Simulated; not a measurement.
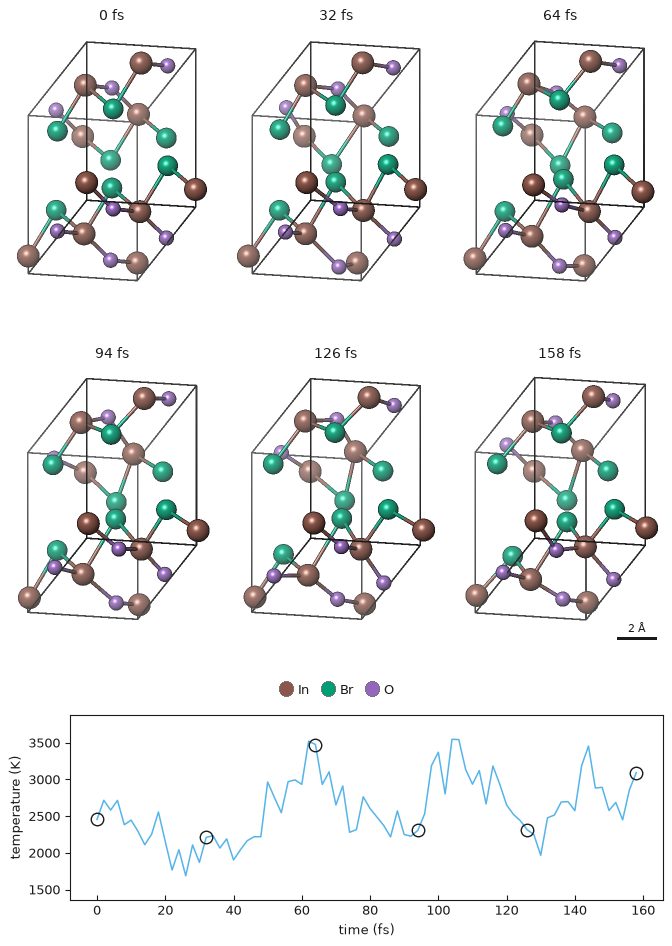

A Born-Oppenheimer molecular dynamics run of an 18-atom cell of InBrO (set up in Pmmn), 158 fs long. Frames and the history of the run. A ball-and-stick model of the simulation cell, seen from a free direction. Bonds to atoms that aren't drawn are left out.

All numbers below come from DFT PBE+D3(BJ), scalar-relativistic, plane waves, PAW. Run with plane-wave cutoff 420 eV; k-point mesh 2 × 1 × 1; Fermi-Dirac smearing 0.224 eV; volume 1.1 times that of the reference cell; Langevin thermostat and barostat (NPT); set temperature 2600 K; time step 2 fs; friction 0.05 per fs; target pressure 0 GPa.

The input:
```yaml
crystal:
  lattice:
    - [3.7653489957, 4.2087903856, 0.0]
    - [-7.5306979914, 4.2087903856, 0.0]
    - [0.0, 0.0, 9.1954753443]
  atoms:
    - { symbol: In, position: [0.8333333333, 0.6666666667, 0.88846919] }
    - { symbol: In, position: [0.5, 1.0, 0.88846919] }
    - { symbol: In, position: [0.1666666667, 0.3333333333, 0.88846919] }
    - { symbol: In, position: [0.3333333333, 0.6666666667, 0.11153081] }
    - { symbol: In, position: [0.0, 0.0, 0.11153081] }
    - { symbol: In, position: [0.6666666667, 0.3333333333, 0.11153081] }
    - { symbol: Br, position: [0.6666666667, 0.8333333333, 0.66877069] }
    - { symbol: Br, position: [0.3333333333, 0.1666666667, 0.66877069] }
    - { symbol: Br, position: [0.0, 0.5, 0.66877069] }
    - { symbol: Br, position: [0.5, 0.5, 0.33122931] }
    - { symbol: Br, position: [0.1666666667, 0.8333333333, 0.33122931] }
    - { symbol: Br, position: [0.8333333333, 0.1666666667, 0.33122931] }
    - { symbol: O, position: [0.6666666667, 0.8333333333, 0.03681074] }
    - { symbol: O, position: [0.3333333333, 0.1666666667, 0.03681074] }
    - { symbol: O, position: [0.0, 0.5, 0.03681074] }
    - { symbol: O, position: [0.5, 0.5, 0.96318926] }
    - { symbol: O, position: [0.1666666667, 0.8333333333, 0.96318926] }
    - { symbol: O, position: [0.8333333333, 0.1666666667, 0.96318926] }
basis:
  ecutwfc: 420
kpoints:
  mp_grid: { grid: [2, 1, 1], shift: [0.5, 0.0, 0.0] }
hamiltonian:
  xc: pbe
  dispersion: d3bj
scf:
  occupations: { method: fermi_dirac, width: 0.2241 }
  lower_state_search: "off"
  convergence: { dr2_threshold: 1.0e-07 }
output:
  forces: true
  stress: true
md:
  timestep: 2.0
  n_steps: 79
  ensemble: npt_langevin
  temperature: 2600.0
  initial_velocities: maxwell_boltzmann
  seed: 81721
  friction: 0.05
  pressure: 0.0
```

Launched with:
```bash
dft run input.yaml --threads 4 --pin off --max-ram 5120MiB --backend cpu --events-out ev --progress --plain --runs-dir out
```

> What do the frames and curves show?

The mean temperature in the second half is 2730 K (standard deviation 389 K). The potential energy in the second half lies on average 260 meV per atom above the first frame. The mean pressure there is 1.2 GPa. The volume ends +4.8 % from the start. Root-mean-square distances from the starting positions over the second half, with the common drift of all atoms taken out: Br 0.48 Å, O 0.35 Å, In 0.26 Å. The run lasts only 158 fs, too short to tell vibration from diffusion.

The run took of the order of 10 core-minutes on a shared host.
